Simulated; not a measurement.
```
Ge Co Mn
1.0
     2.04557   -3.54303    0.00000
     2.04557    3.54303    0.00000
     0.00000    0.00000    5.14388
Ge Co Mn
2 2 2
Direct
  0.65540 0.33442 0.25501
  0.34516 0.66807 0.75411
  0.33886 0.67424 0.24606
  0.65395 0.32879 0.75765
  0.00400 0.00752 0.50210
  0.99035 0.99420 0.00033
```

Space group P1; a structure from a database of computed crystals, not necessarily the ambient phase; changed on purpose from its base cell (atoms moved at random by about 0.05 A); not relaxed (largest force 0.9 eV/Å); computed pressure about −9 GPa in this cell; spin-polarised.

The calculation used Kohn-Sham DFT of a periodic cell, PBEsol, built-in PAW.

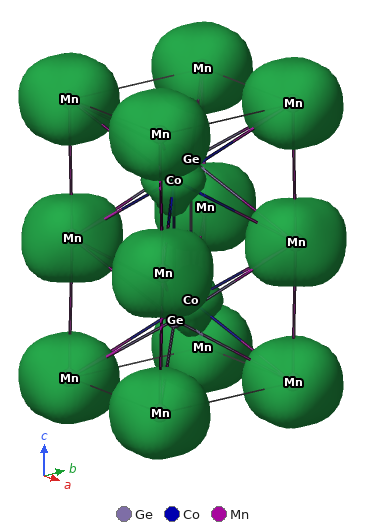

MnCoGe. Isosurface of the spin density (up minus down) at +0.15 e/Å³ (green), seen slightly off an axis. Sticks mark near contacts.

Core electrons are frozen (PAW), and the valence fields are smoothed inside the atomic spheres.

Which atoms carry the moments, and with what signs?

Answer. The largest spin moments sit on Mn: +2.6 μB (×2) in one cell of 6 atoms, with smaller moments on other sites: Ge (up to −0.06 μB) and Co (up to +0.45 μB): parallel moments (a ferromagnetic arrangement) in this solution. The cell of the calculation (6 atoms) carries 6.1 μB of net spin moment.

A run of the PBEsol single point behind this (6 atoms in its input) took 5.1 min of wall time on one thread of Intel Xeon at 2.3 GHz, with a peak memory of 1.3 GiB. Launch command: `dft run input.yaml --threads 1 --pin off --max-ram 3584MiB --backend cpu --events-out ev --progress --plain --runs-dir out`. The host was shared, and the program was a development build.
